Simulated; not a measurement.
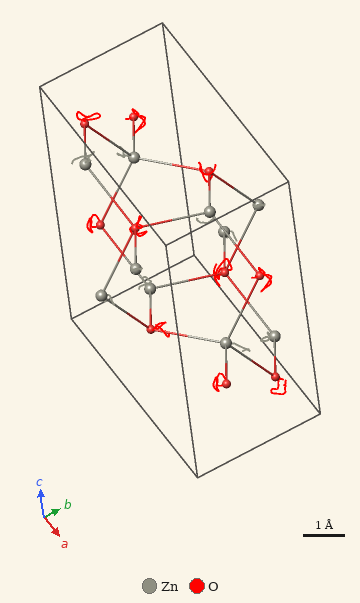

A Born-Oppenheimer molecular dynamics run of a 16-atom cell of ZnO (set up in P4_2/mnm), 168 fs long. Lines trace each atom's path, in the colour of its element; spheres stand at the starting positions. Seen slightly off an axis in the simulation cell.

Level of theory: DFT PBEsol, scalar-relativistic, plane waves, PAW. Settings: plane-wave cutoff 420 eV; k-point mesh 2 × 2 × 2; Fermi-Dirac smearing 0.224 eV; volume 1.1 times that of the reference crystal; Langevin thermostat (NVT); set temperature 2600 K; time step 4 fs; friction 0.02 per fs.

### What do the traces tell about the motion?

In the second half of the run the atoms are, in the root-mean-square, this far from where they began (common drift taken out): Zn 0.38 Å, O 0.34 Å. Against the typical shortest distance between atoms in the first frame, about 2.0 Å these are large excursions, but over 168 fs one can't yet tell strong vibration from the start of diffusion. The mean temperature in the second half is 2098 K (standard deviation 384 K). The potential energy in the second half lies on average 258 meV per atom above the first frame. The mean pressure there is −4.9 GPa. The time step of 4 fs is long for the fastest vibrations here (lightest element oxygen).

Cost: the PBEsol dynamics run behind this (16 atoms in its input) took 3.9 min (wall time) on 4 threads of Arm Neoverse N1. Launch command: `dft run input.yaml --threads 4 --pin off --max-ram 5120MiB --backend cpu --events-out ev --progress --plain --runs-dir out`. The host was shared, and the program was a development build.
